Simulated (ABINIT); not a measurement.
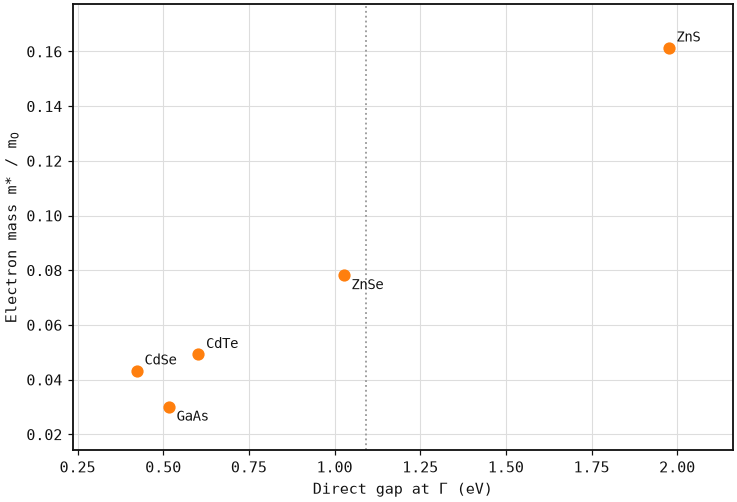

Electron mass at the conduction-band bottom at Γ (harmonic mean of the principal masses, from density-functional perturbation theory in ABINIT) against the direct gap on the same cell, functional and potentials, for zincblende compounds. No spin polarisation, no spin-orbit coupling; potentials: PseudoDojo NC SR LDA v0.4.1 standard, PseudoDojo NC SR PBE v0.4.1 standard and PseudoDojo NC SR PBEsol v0.4.1 standard.

```csv
compound,functional,a (Å),gap at Γ (eV),m*/m0
CdSe,PBEsol,6.141,0.423,0.043
GaAs,PBE,5.653,0.517,0.0300
CdTe,LDA,6.414,0.603,0.049
ZnSe,LDA,5.668,1.027,0.078
ZnS,PBEsol,5.404,1.975,0.161
```

Q: CuI (PBE, a = 6.063 Å) has a gap of 1.093 eV (dotted line). Estimate its electron mass.

A: The two-band k·p rule m0/m* = 1 + Ep/Eg turns each pair into an energy Ep: CdSe 9.3, GaAs 16.7, CdTe 11.6, ZnSe 12.1 and ZnS 10.3 eV, with a median of 11.6 eV. Ep varies from compound to compound, so the gap fixes the mass only roughly. With the median, m*/m0 = 1/(1 + 11.6/1.093) = 0.086. The run gives 0.149 (Ep = 6.3 eV), so the estimate is 42 % low.

This Ep is only what the two-band rule gives at this level of theory; tabulated Kane energies are larger. An understated gap makes such a mass too light. Spin-orbit coupling is left out, which matters for I, Te, Se and As. GaAs and ZnSe: the cell was built from a pattern and not relaxed, so its bond lengths can be off. The usual form of CdSe is wurtzite, though both occur. CdTe: the cell was built by a generator and isn't the measured one.

Cost: 12 timed runs behind this (inputs of 2 atoms) needed 30 s to 6.7 min of wall time each (median 1.8 min), on 1 to 4 threads or MPI ranks of various Arm Neoverse and Intel Xeon processors. For example: PBEsol single point (2 runs), 30 to 51 s each on 1 to 4 threads or MPI ranks; PBE single point (2 runs), 38 s to 2 min each on one thread; LDA single point (2 runs), 46 s to 1.9 min each on one thread. Each time covers all that its run computed. The hosts were shared, so the times are rough.
